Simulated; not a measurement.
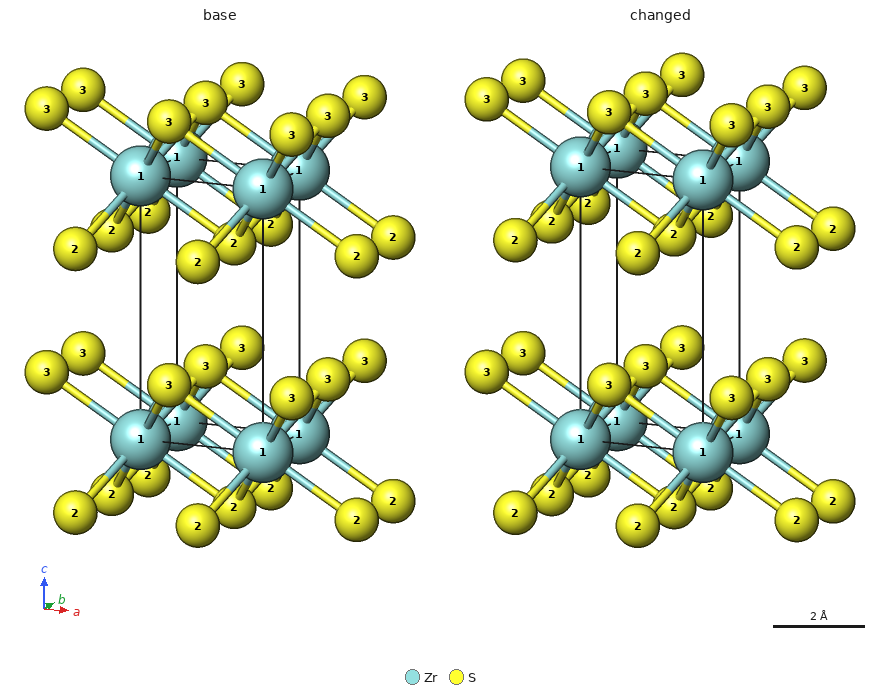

Left: crystalline ZrS₂ (built on the database structure type). Right: the same structure after one change, at the same scale. Style: ball-and-stick. Shown: the cell of the calculation, slightly off an axis.

All numbers below come from DFT, HSE06, plane waves, PAW. Settings: plane-wave cutoff 420 eV; k-point mesh 6 × 6 × 4; occupations fixed; no spin polarisation.

**What distinguishes the right structure from the left one?**

The cell is strained by +3.4 % along c and none across it (volume +3.4 %) and the S atoms are displaced by 0.04 Å relative to the cell: S2 0.04 Å along +c. No relaxation follows.

**What does the change do?**

The space group stays P-3m1 (No. 164). The energy falls by 5.7 meV per atom. The pressure goes from 0.1 to −0.3 GPa. The largest forces, 0.19 eV/Å, act on S2 and S3; on S2 it points along +c. The forces point along the displacements, not back (cosine 1.00). The band gap goes from 1.67 to 1.81 eV.

Of two timed runs behind this (HSE06 single point; inputs of 3 atoms), the shorter took 61 s of wall time and the longer 64 s, on 4 threads of Intel Xeon Platinum 8259CL (Skylake/Cascade Lake). The hosts were shared, so the times are rough. The program was a development build.
